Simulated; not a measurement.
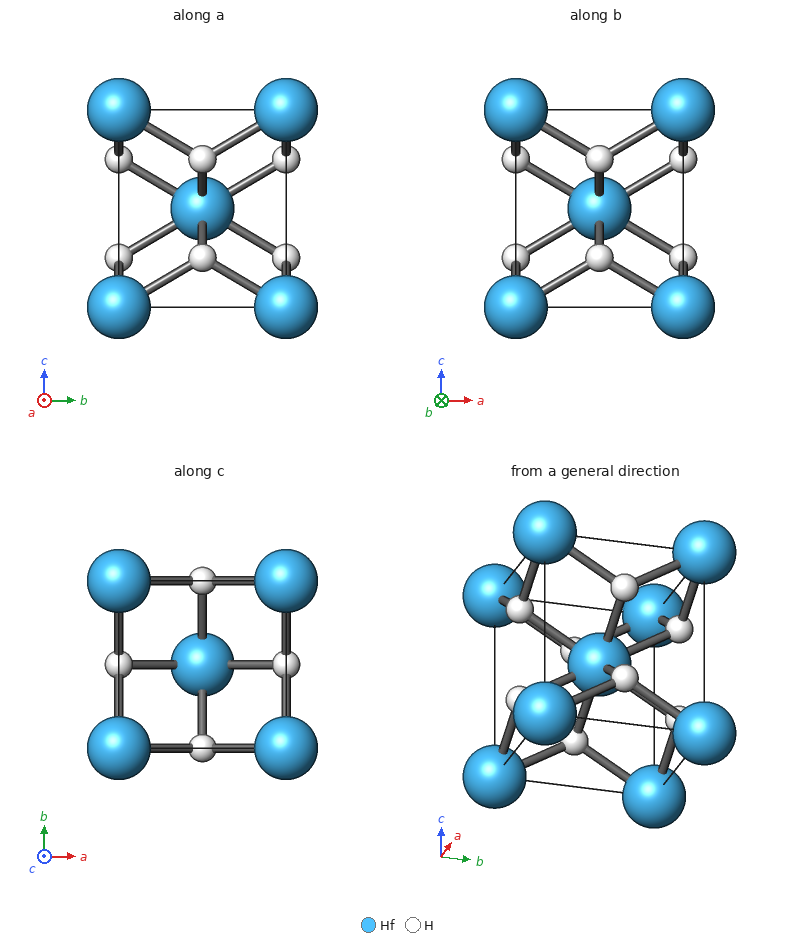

Drawn in the ball-and-stick manner and seen along the a axis, along the b axis, along the c axis and from a general direction. The lines enclose the conventional unit cell; boundary atoms appear with their images.

Treated as bonds: H–Hf up to 2.57 Å (cut-off distances).

> Formula?

HfH₂. The cell holds 2 Hf, 4 H, counting shared atoms by their share.

> Give the crystal system and centring.

Body-centred tetragonal.

> Name the space group.

I4/mmm (No. 139), with Hf on 2a and H on 4d.

> What does the coordination shell of Hf look like?

Eight H in a distorted cubic arrangement. Some metal-metal contacts may not be counted.

> What is the topology of the bonding, in broad terms?

The bonds build a three-dimensional framework.

The initial geometry was a structure as deposited in the Crystallography Open Database. The cell was then strained or its atoms displaced on purpose. The program was used for an electronic-structure calculation on it.

Time and hardware: the PBEsol single point behind this (3 atoms in its input) took 4.2 s of wall time on one thread (processor not recorded). The program was a development build.
